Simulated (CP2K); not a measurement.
## LaTe: 6 runs along one coordinate

System: LaTe (Fm-3m, 2 atoms in the cell).
Method: Kohn-Sham DFT of a periodic cell, LDA, GTH-PADE with UZH-TZVP basis, no spin polarisation (CP2K 2026.2).

The 6 runs differ only in the geometry, by an even scaling of the cell at fixed fractional positions. The structure derives from an entry of the Crystallography Open Database.

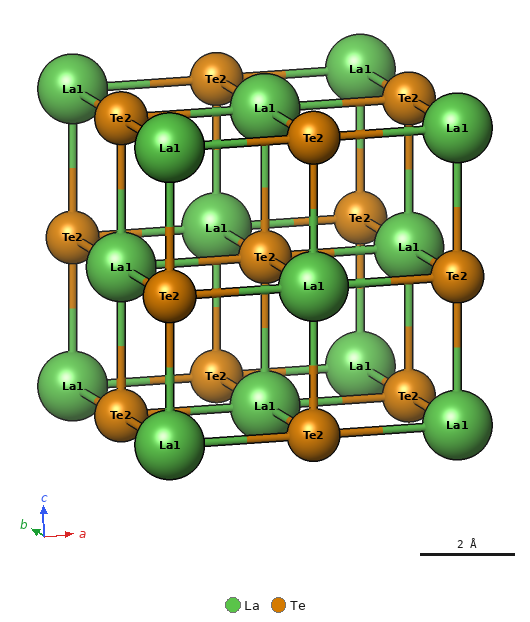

Figure 1. The structure of run 4 (ball-and-stick view of the cell 4 times as large as that of the calculation, set on its symmetry axes, seen slightly off an axis; atoms are numbered from 1 in the order of the input). An atom can appear more than once, as a periodic image.

### Input of run 4
```
&GLOBAL
  PROJECT late_eos
  RUN_TYPE ENERGY_FORCE
  PRINT_LEVEL LOW
&END GLOBAL
&FORCE_EVAL
  METHOD QS
  STRESS_TENSOR ANALYTICAL
  &DFT
    BASIS_SET_FILE_NAME BASIS_MOLOPT_UCL
    BASIS_SET_FILE_NAME BASIS_MOLOPT_UZH
    POTENTIAL_FILE_NAME GTH_POTENTIALS
    WFN_RESTART_FILE_NAME previous-RESTART.kp
    &MGRID
      CUTOFF 450
      REL_CUTOFF 60
      NGRIDS 4
    &END MGRID
    &QS
      METHOD GPW
      EPS_DEFAULT 1.0E-9
    &END QS
    &KPOINTS
      SCHEME MONKHORST-PACK 7 7 7
      GAMMA_CENTERED T
      SYMMETRY T
      SYMMETRY_BACKEND SPGLIB
    &END KPOINTS
    &SCF
      SCF_GUESS RESTART
      EPS_SCF 1.0E-6
      MAX_SCF 100
      ADDED_MOS 15
      CHOLESKY OFF
      EPS_EIGVAL 1.0E-7
      &DIAGONALIZATION ON
        ALGORITHM STANDARD
      &END DIAGONALIZATION
      &MIXING ON
        METHOD BROYDEN_MIXING
        ALPHA 0.4
        BETA 1.5
        NBUFFER 8
      &END MIXING
      &SMEAR ON
        METHOD FERMI_DIRAC
        ELECTRONIC_TEMPERATURE [K] 580.226
      &END SMEAR
    &END SCF
    &XC
      &XC_FUNCTIONAL
        &LDA_X
        &END LDA_X
        &LDA_C_PW
        &END LDA_C_PW
      &END XC_FUNCTIONAL
    &END XC
    &PRINT
      &KPOINTS ON
      &END KPOINTS
      &MULLIKEN ON
      &END MULLIKEN
      &MO ON
        ENERGIES T
        OCCUPATION_NUMBERS T
        &EACH
          QS_SCF 0
        &END EACH
        ADD_LAST NUMERIC
      &END MO
    &END PRINT
  &END DFT
  &SUBSYS
    &CELL
      A 4.5810787925 0.0000000000 0.0000000000
      B 2.2905393963 3.9673306111 0.0000000000
      C 2.2905393963 1.3224435370 3.7404351711
      PERIODIC XYZ
    &END CELL
    &COORD
      La  0.0000000000 0.0000000000 0.0000000000
      Te  4.5810787925 2.6448870741 1.8702175856
    &END COORD
    &KIND La
      BASIS_SET TZVP-MOLOPT-SR-GTH-q11
      POTENTIAL GTH-PADE-q11
    &END KIND
    &KIND Te
      BASIS_SET TZVP-MOLOPT-PBE-GTH-q6
      POTENTIAL GTH-PADE-q6
    &END KIND
    &PRINT
      &ATOMIC_COORDINATES ON
      &END ATOMIC_COORDINATES
      &CELL ON
      &END CELL
    &END PRINT
  &END SUBSYS
  &PRINT
    &FORCES ON
    &END FORCES
    &STRESS_TENSOR ON
    &END STRESS_TENSOR
  &END PRINT
&END FORCE_EVAL
```

Command:
```bash
OMP_NUM_THREADS=1 cp2k.psmp -i late_eos.inp -o late_eos.out
```

Run 2 differs from it as follows:
```diff
-      A 4.5810787925 0.0000000000 0.0000000000
-      B 2.2905393963 3.9673306111 0.0000000000
-      C 2.2905393963 1.3224435370 3.7404351711
+      A 4.4894325249 0.0000000000 0.0000000000
+      B 2.2447162625 3.8879626152 0.0000000000
+      C 2.2447162625 1.2959875384 3.6656063069
-      Te  4.5810787925 2.6448870741 1.8702175856
+      Te  4.4894325249 2.5919750768 1.8328031534
```

### Results, with one run withheld

```csv
run,volume per atom (Å³),"free energy per atom, from the lowest run given (meV)",pressure (GPa)
1,31.325,3.75,1.93
2,31.991,?,?
3,32.658,0.00,−0.92
4,33.991,17.44,−3.19
5,34.657,32.72,−4.14
6,35.324,51.75,−4.99
```

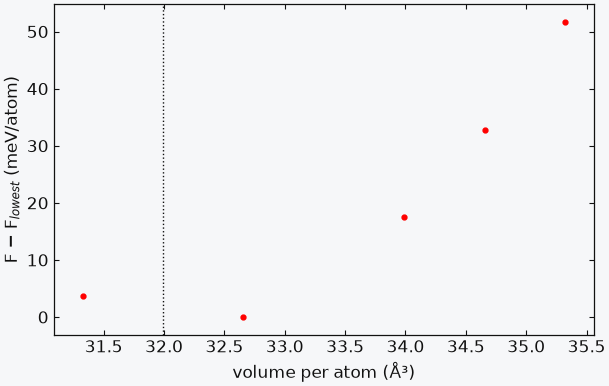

Figure 2. Free energy per atom of the runs given; the dotted line marks run 2.

What should run 2 give?

A cubic polynomial in V^(−2/3) (the Birch–Murnaghan form), fitted to the 5 runs given, misses them by at most 0.01 meV per atom. With x = V^(−2/3) − 0.09615 Å⁻², it reads F = 9.4751 − 8097.5 x + 1.5024e+06 x² + 4.2511e+06 x³ (meV per atom). At run 2 it gives −1.09 meV per atom, and the run itself gives −1.06. The slope of the fit gives a pressure −dF/dV of 0.42 GPa there, and the run prints 0.43 GPa. The fit has its minimum at 32.193 Å³ per atom, where V d²F/dV² gives 66.4 GPa: the bulk modulus at this level, since symmetry fixes the shape and the positions.

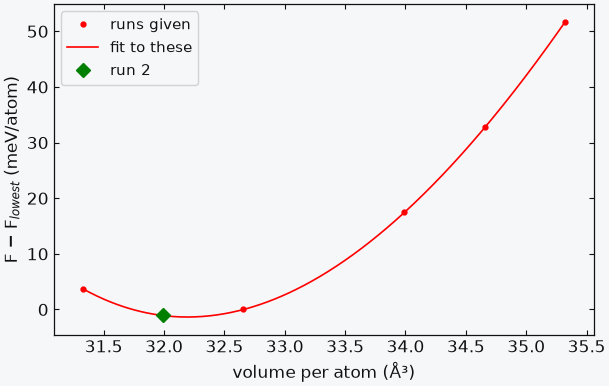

Figure 3. The fit and the withheld run.

### Some lines of the output (run 2)
```
[...]
 CELL| Volume [angstrom^3]:                                            63.982226
 CELL_REF| Volume [angstrom^3]:                                        63.982226
                        Smear method:                                FERMI_DIRAC
  Step     Update method      Time    Convergence         Total energy    Change
  Fermi energy:                                                 0.31815413204443
  Total energy:                                               -40.10475621925306
  Total energy (extrapolated to T->0):                        -40.10456870731957
 MO| E(Fermi):            0.318154 a.u.          8.657414 eV
 MO| Band gap:            0.120137 a.u.          3.269094 eV
```

Timing: 6 timed runs behind this (LDA single point; inputs of 2 atoms) took 48 to 59 s of wall time each (median 52 s), on one thread of Arm Neoverse V2. The hosts were shared, so the times are rough.
